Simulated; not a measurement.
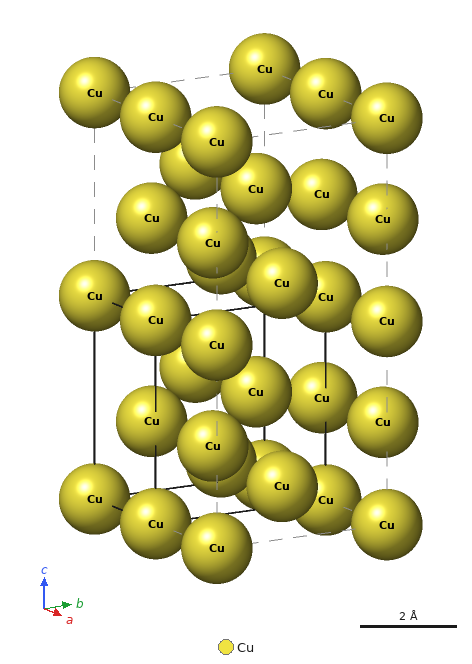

Spheres-only representation of a periodic structure, projected from a general direction. The structure is repeated 2×1×2 times; solid lines mark one unit cell.

Cu, a = 2.52 Å, b = 4.12 Å, c = 4.37 Å, α = 90.00°, β = 90.00°, γ = 90.00°.

Computed with DFT PBEsol, scalar-relativistic, plane waves, PAW. Settings: plane waves up to 420 eV, k-points on a 14×8×8 grid, Gaussian smearing of 0.15 eV, no spin polarisation.

> Predict the gap.

No gap: in this calculation bands cross the Fermi level.

> Would the cell expand or shrink if it could?

The computed pressure is 18.7 GPa (compressed: it would expand). The stress isn't hydrostatic: its largest component is 33.0 GPa in size.

Its origin is a structure listed in the Materials Project. The cell was then strained or its atoms displaced on purpose. A calculation with the program used it as input.

At this level of theory the cell isn't at rest (compressed, at 19 GPa and force components up to 4.3 eV/Å), so its distances can differ from those at equilibrium, the more so the softer the solid.

The PBEsol single point behind this (4 atoms in its input) needed 59 s of wall time on one thread of AMD EPYC 7R43 (Zen 3), with a peak memory of 0.91 GiB. Launch command: `dft run input.yaml --threads 1 --pin off --max-ram 2560MiB --backend cpu --events-out ev --progress --plain --runs-dir out`. The host was shared, and the program was a development build.
